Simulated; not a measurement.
Single-point calculation, with input and output: LaCoO3 (part 1 of 2)

The run: single-point calculation of LaCoO3 (R-3c, 10 atoms in the cell). Method and program: DFT PBE, scalar-relativistic, plane waves, PAW, spin-polarised.

The structure derives from an entry of the Crystallography Open Database. Figures and captions count atoms from 1; the log counts them from 0 in places.

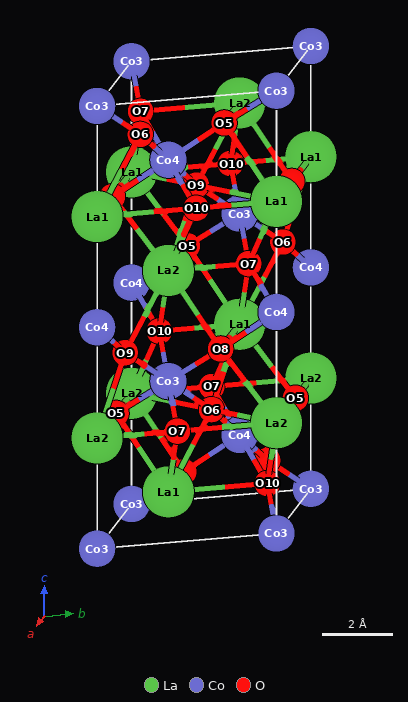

**Figure 1.** The input geometry (ball-and-stick view of the cell 3 times as large as that of the calculation, set on its symmetry axes, seen slightly off an axis; atoms are numbered from 1 in the order of the input). An atom can appear more than once, as a periodic image.

Key numbers

- outcome: converged
- space group (tolerance 0.01 Å): R-3c (167)
- electrons treated: 92
- free energy: −26164.3794 eV
- Fermi energy: 13.895 eV
- gap on the k-point mesh: none (metallic)
- net moment of the cell: 2.41 μB
- integrated absolute moment: 2.59 μB
- pressure: 4.14 GPa
- largest force (length of the vector): 0.067 eV/Å
- hardware: 8 threads of Arm Neoverse V1, 24 GiB of memory available, shared host
- wall time: 12 s (CPU time 90 s)
- peak memory: 0.91 GiB

Notes

The electronic state found may not be the lowest one.

The input
```yaml
crystal:
  lattice:
    - [2.71967284, 1.57020384, 4.34285923]
    - [-2.71967284, 1.57020384, 4.34285923]
    - [0.0, -3.14040769, 4.34285923]
  atoms:
    - { symbol: La, position: [0.75, 0.75, 0.75] }
    - { symbol: La, position: [0.25, 0.25, 0.25] }
    - { symbol: Co, position: [0.0, 0.0, 0.0], spin: 4.0 }
    - { symbol: Co, position: [0.5, 0.5, 0.5], spin: 4.0 }
    - { symbol: O, position: [0.69785, 0.80215, 0.25] }
    - { symbol: O, position: [0.80215, 0.25, 0.69785] }
    - { symbol: O, position: [0.25, 0.69785, 0.80215] }
    - { symbol: O, position: [0.30215, 0.19785, 0.75] }
    - { symbol: O, position: [0.19785, 0.75, 0.30215] }
    - { symbol: O, position: [0.75, 0.30215, 0.19785] }
basis:
  ecutwfc: 420
kpoints:
  mp_grid: { grid: [6, 6, 6] }
hamiltonian:
  xc: pbe
scf:
  occupations: { method: gaussian, width: 0.1 }
  lower_state_search: "off"
output:
  forces: true
  stress: true
  eigenvalues: true
  populations: true
magnetization:
  spin_polarized: true
```

Launched with:
```bash
dft run input.yaml --threads 8 --pin off --max-ram 14336MiB --backend cpu --events-out ev --progress --plain --runs-dir out
```

What the program printed
```
La: projections on atomic orbitals take those of the free atom [Kr 4d10] 4f0 5s2 5p6 5d1 6s2, of charge +0.00 (hamiltonian.pseudopotentials.projection_atoms); the dataset's partial waves leave at most 1.9e-5 of an orbital's norm unspanned inside its sphere
Engine: dft, aarch64-unknown-linux-gnu
Pseudopotentials: kind: paw
Pseudopotential: La, paw, valence charge 11, recommended cutoff 420 eV (normal), La.paw
Pseudopotential: Co, paw, valence charge 17, recommended cutoff 420 eV (normal), Co.paw
Pseudopotential: O, paw, valence charge 6, recommended cutoff 420 eV (normal), O.paw
Functional definition: PBE
  parameter kappa = 0.804
  parameter beta = 0.06672455060314922
  exchange = pbe_x(kappa = kappa, mu = beta*pi^2/3)
  correlation = pbe_c(beta = beta)
Crystal: 10 atoms, lattice volume = 111.276 Å³
Basis set: ecut = 420 eV, 2157 PW (Γ), exchange–correlation on 72×72×72 points (8 copies of the dense FFT grid, shifted against one another)
Bands: 60, of which v1, the nominal top of the filled ones, is band 46 counted from 1 (45 counted from 0)
Symmetry: 12 space group operations
Space group: R-3c (ITA 167), of the structure as read, at distance tolerance 4.8e-5 Å
Magnetic group: BNS 167.103 (UNI 1333), of the structure as read, at distance tolerance 4.8e-5 Å
k-points: 32 of 216
Non-local potential: La, projectors of the file, l = 0: 3, l = 1: 2, l = 2: 2, l = 3: 3
Non-local potential: Co, projectors of the file, l = 0: 3, l = 1: 2, l = 2: 3, l = 3: 1
Non-local potential: O, projectors of the file, l = 0: 2, l = 1: 2, l = 2: 1
PAW form: soft (Blöchl's): semilocal exchange-correlation on the pseudo side does not see the compensation charge
PAW one-centre angular grid: La, 590 points (default); XC on 64 Gauss nodes
PAW one-centre angular grid: Co, 590 points (default); XC on 64 Gauss nodes
PAW one-centre angular grid: O, 110 points (default); XC on 64 Gauss nodes
Initial density: superposition of atomic densities (chi_scale 0.1, normalization cell, long waves kept (reshape's long-wave potential 0.00 eV rms))
Starting moments: Σ|m| = 8 μB on 2 of 10 sites
Initial wavefunctions: pseudopotential atomic-orbital guess
Functional: x = pbe(κ = 0.804, μ = 0.2195149727645171), c = pbe(β = 0.06672455060314922)
SCF iter   1: F=—  HF=-26163.584550 eV  |F-HF|=—  |Δ(HF+E_count)|=         —  Δρ=1.53e-1 (↑7.18e-2 ↓1.53e-1)  dr2=1.07e1  dr2_m=1.12e1  M=4.312 μB ∫|m|=4.384 μB  β_m=0.30  ethr=3.10e-3  ⟨swp⟩=3.2  Hψ=13449  notcnv=0
preconditioner: auto → Kerker (q_TF=auto, 2.643 Å⁻¹)  [metal: Δε(μ)=0.007 eV  Ē_g=9.861 eV  σ=0.100 eV  W_gap=0.04  n_scr=26 (ndim 8)  ℏωp=29.9 eV  f_vac=0.000  D(μ)=10.42/eV (n_scr^D=136)]
spin=Collinear: Kerker preconditioning applied to the charge; magnetization (m = ρ↑ − ρ↓) channel mixes plain (no charge-response kernel on spin).
SCF iter   2: F=—  HF=-26163.307411 eV  |F-HF|=—  |Δ(HF+E_count)|=   2.77e-1  Δρ=6.52e-2 (↑6.52e-2 ↓4.11e-2)  dr2=1.66e0  dr2_m=2.40e0  M=5.128 μB ∫|m|=5.167 μB  β_m=0.30  ethr=3.10e-3  ⟨swp⟩=2.7  Hψ=7201  notcnv=0  defer=425
SCF iter   3: F=—  HF=-26163.577958 eV  |F-HF|=—  |Δ(HF+E_count)|=   2.71e-1  Δρ=5.14e-2 (↑5.14e-2 ↓5.11e-2)  dr2=6.80e-1  dr2_m=2.42e0  M=4.644 μB ∫|m|=4.711 μB  β_m=0.30  ethr=1.81e-3  ⟨swp⟩=2.1  Hψ=4700  notcnv=0  defer=444
SCF iter   4: F=—  HF=-26163.840713 eV  |F-HF|=—  |Δ(HF+E_count)|=   2.63e-1  Δρ=4.01e-2 (↑4.01e-2 ↓3.39e-2)  dr2=1.23e-1  dr2_m=1.38e0  M=4.544 μB ∫|m|=4.622 μB  β_m=0.30  ethr=7.40e-4  ⟨swp⟩=3.5  Hψ=7966  notcnv=0  defer=452
SCF iter   5: F=—  HF=-26163.963831 eV  |F-HF|=—  |Δ(HF+E_count)|=   1.23e-1  Δρ=4.16e-2 (↑3.76e-2 ↓4.16e-2)  dr2=1.74e-2  dr2_m=1.60e0  M=4.036 μB ∫|m|=4.190 μB  β_m=0.30  ethr=1.34e-4  ⟨swp⟩=2.7  Hψ=6708  notcnv=0  defer=494
SCF iter   6: F=—  HF=-26164.086915 eV  |F-HF|=—  |Δ(HF+E_count)|=   1.23e-1  Δρ=3.67e-2 (↑3.38e-2 ↓3.67e-2)  dr2=1.42e-2  dr2_m=1.27e0  M=3.794 μB ∫|m|=3.978 μB  β_m=0.30  ethr=1.89e-5  ⟨swp⟩=2.2  Hψ=6382  notcnv=0  defer=491
SCF iter   7: F=—  HF=-26164.175646 eV  |F-HF|=—  |Δ(HF+E_count)|=   8.87e-2  Δρ=2.72e-2 (↑2.71e-2 ↓2.72e-2)  dr2=1.71e-3  dr2_m=7.51e-1  M=3.756 μB ∫|m|=3.925 μB  β_m=0.30  ethr=1.54e-5  ⟨swp⟩=2.0  Hψ=6201  notcnv=0  defer=490
SCF iter   8: F=—  HF=-26164.224985 eV  |F-HF|=—  |Δ(HF+E_count)|=   4.93e-2  Δρ=2.33e-2 (↑2.07e-2 ↓2.33e-2)  dr2=9.14e-3  dr2_m=4.93e-1  M=3.695 μB ∫|m|=3.855 μB  β_m=0.30  ethr=1.86e-6  ⟨swp⟩=2.1  Hψ=6372  notcnv=0  defer=490
SCF iter   9: F=—  HF=-26164.256453 eV  |F-HF|=—  |Δ(HF+E_count)|=   3.15e-2  Δρ=2.02e-2 (↑1.83e-2 ↓2.02e-2)  dr2=6.57e-3  dr2_m=3.77e-1  M=3.579 μB ∫|m|=3.745 μB  β_m=0.30  ethr=1.86e-6  ⟨swp⟩=2.0  Hψ=6247  notcnv=0  defer=490
Mixer restart at iter 9: flushing history
spin-set hold released at iteration 9 (site moments contracting): the magnetisation degrees of freedom join the quasi-Newton model from the next iteration; the mixer history was flushed
SCF iter  10: F=—  HF=-26164.280540 eV  |F-HF|=—  |Δ(HF+E_count)|=   2.41e-2  Δρ=1.79e-2 (↑1.73e-2 ↓1.79e-2)  dr2=3.03e-3  dr2_m=3.16e-1  M=3.446 μB ∫|m|=3.623 μB  β_m=0.22  ethr=1.86e-6  ⟨swp⟩=2.1  Hψ=6030  notcnv=0  defer=490
SCF iter  11: F=—  HF=-26164.350492 eV  |F-HF|=—  |Δ(HF+E_count)|=   7.00e-2  Δρ=1.51e-2 (↑8.67e-3 ↓1.51e-2)  dr2=4.37e-2  dr2_m=1.41e-1  M=3.043 μB ∫|m|=3.236 μB  β_m=0.32  ethr=1.86e-6  ⟨swp⟩=2.5  Hψ=7472  notcnv=0  defer=487
SCF iter  12: F=—  HF=-26164.374225 eV  |F-HF|=—  |Δ(HF+E_count)|=   2.37e-2  Δρ=3.03e-3 (↑2.24e-3 ↓3.03e-3)  dr2=6.71e-3  dr2_m=3.63e-3  M=2.563 μB ∫|m|=2.750 μB  β_m=0.45  ethr=1.86e-6  ⟨swp⟩=2.5  Hψ=7761  notcnv=0  defer=483
SCF iter  13: F=—  HF=-26164.376000 eV  |F-HF|=—  |Δ(HF+E_count)|=   1.78e-3  Δρ=1.32e-3 (↑1.12e-3 ↓1.32e-3)  dr2=5.13e-4  dr2_m=1.16e-3  M=2.596 μB ∫|m|=2.774 μB  β_m=0.73  ethr=1.86e-6  ⟨swp⟩=2.0  Hψ=6085  notcnv=0  defer=483
SCF iter  14: F=—  HF=-26164.378041 eV  |F-HF|=—  |Δ(HF+E_count)|=   2.04e-3  Δρ=6.78e-4 (↑4.80e-4 ↓6.78e-4)  dr2=6.01e-5  dr2_m=3.08e-4  M=2.635 μB ∫|m|=2.801 μB  β_m=0.86  ethr=5.57e-7  ⟨swp⟩=2.3  Hψ=6316  notcnv=0  defer=483
SCF iter  15: F=—  HF=-26164.378871 eV  |F-HF|=—  |Δ(HF+E_count)|=   8.30e-4  Δρ=5.65e-4 (↑4.99e-4 ↓5.65e-4)  dr2=3.59e-5  dr2_m=2.61e-4  M=2.589 μB ∫|m|=2.754 μB  β_m=0.85  ethr=6.54e-8  ⟨swp⟩=2.5  Hψ=6589  notcnv=0  defer=483
SCF iter  16: F=—  HF=-26164.379124 eV  |F-HF|=—  |Δ(HF+E_count)|=   2.53e-4  Δρ=4.15e-4 (↑3.53e-4 ↓4.15e-4)  dr2=7.66e-6  dr2_m=1.43e-4  M=2.542 μB ∫|m|=2.708 μB  β_m=0.87  ethr=3.90e-8  ⟨swp⟩=2.2  Hψ=6345  notcnv=0  defer=483
SCF iter  17: F=—  HF=-26164.379195 eV  |F-HF|=—  |Δ(HF+E_count)|=   7.17e-5  Δρ=3.07e-4 (↑3.03e-4 ↓3.07e-4)  dr2=5.70e-6  dr2_m=8.97e-5  M=2.519 μB ∫|m|=2.686 μB  β_m=0.94  ethr=8.33e-9  ⟨swp⟩=2.0  Hψ=6375  notcnv=0  defer=483
SCF iter  18: F=—  HF=-26164.379371 eV  |F-HF|=—  |Δ(HF+E_count)|=   1.76e-4  Δρ=1.79e-4 (↑1.29e-4 ↓1.79e-4)  dr2=3.41e-6  dr2_m=2.13e-5  M=2.461 μB ∫|m|=2.629 μB  β_m=0.97  ethr=6.19e-9  ⟨swp⟩=3.0  Hψ=7774  notcnv=0  defer=483
SCF iter  19: F=—  HF=-26164.379405 eV  |F-HF|=—  |Δ(HF+E_count)|=   3.38e-5  Δρ=4.16e-5 (↑2.83e-5 ↓4.16e-5)  dr2=2.84e-6  dr2_m=3.76e-7  M=2.409 μB ∫|m|=2.578 μB  β_m=0.98  ethr=3.70e-9  ⟨swp⟩=3.0  Hψ=8431  notcnv=0  defer=483
SCF iter  20: F=—  HF=-26164.379405 eV  |F-HF|=—  |Δ(HF+E_count)|=   3.14e-7  Δρ=1.95e-5 (↑1.62e-5 ↓1.95e-5)  dr2=5.30e-7  dr2_m=5.53e-8  M=2.407 μB ∫|m|=2.576 μB  β_m=0.91  ethr=3.09e-9  ⟨swp⟩=2.0  Hψ=6058  notcnv=0  defer=483
iter 21 did not close the SCF: its close was put off for a magnetic moment that had not settled (scf_convergence_deferred on its scf_iter line)
SCF iter  21: F=-26164.379405 eV  HF=-26164.379405 eV  |F-HF|=3.94e-8  |Δ(HF+E_count)|=   2.89e-8  Δρ=1.21e-5 (↑5.35e-6 ↓1.21e-5)  dr2=6.96e-8  dr2_m=5.74e-8  M=2.406 μB ∫|m|=2.575 μB  β_m=0.94  ethr=1.09e-10  ⟨swp⟩=12.3  Hψ=20885  notcnv=0
iter 22 met the thresholds in force, and the SCF goes on: an eigenvalue changes by 1.33 meV, over its tolerance of 0.50 meV (output.eigenvalues, Limitations)
SCF iter  22: F=-26164.379405 eV  HF=-26164.379405 eV  |F-HF|=9.56e-8  |Δ(HF+E_count)|=   3.43e-8  Δρ=5.96e-6 (↑5.53e-6 ↓5.96e-6)  dr2=9.72e-8  dr2_m=3.21e-9  M=2.407 μB ∫|m|=2.576 μB  β_m=0.82  ethr=7.57e-11  ⟨swp⟩=2.6  Hψ=13352  notcnv=0
SCF iter  23: F=-26164.379405 eV  HF=-26164.379405 eV  |F-HF|=1.94e-9  |Δ(HF+E_count)|=   9.26e-9  Δρ=1.48e-6 (↑1.05e-6 ↓1.48e-6)  dr2=3.12e-9  dr2_m=5.35e-10  M=2.408 μB ∫|m|=2.576 μB  ethr=7.57e-11  ⟨swp⟩=3.0  Hψ=11027  notcnv=0
SCF 1 converged in 23 iterations: F = -26164.379405 eV  dr2 = 3.12e-9
  greatest PAW one-centre occupation: 1.001 electrons in one spin orbital (limit 2), on the Co atom at site 2 (counted from 0), in its partial waves of l = 1
```

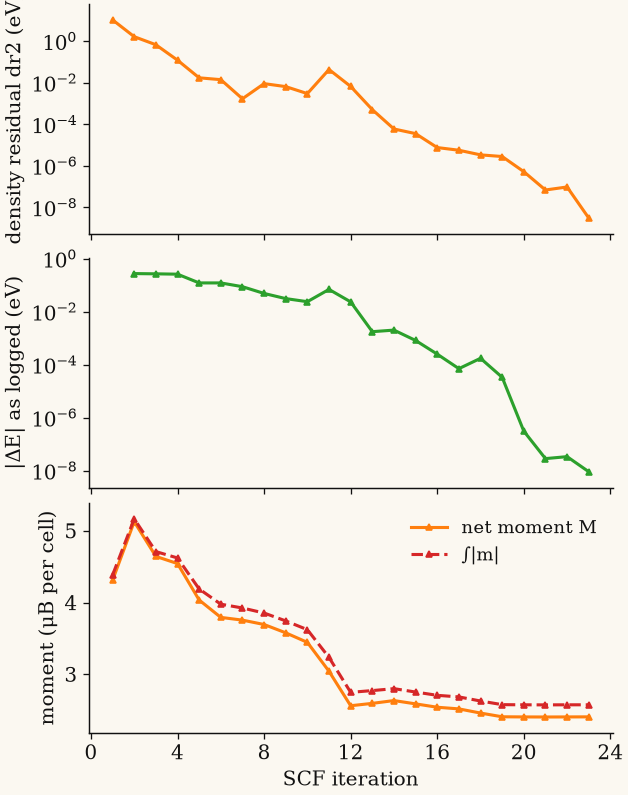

**Figure 2.** Convergence of the self-consistent field: density residual dr2, size of the energy change and magnetic moment against the SCF iteration. The residual falls unevenly and jumps up by a factor of two or more 2 times on the way down. The net moment goes from 4.3 to 2.4 μB per cell, with excursions between 2.4 and 5.1 on the way.
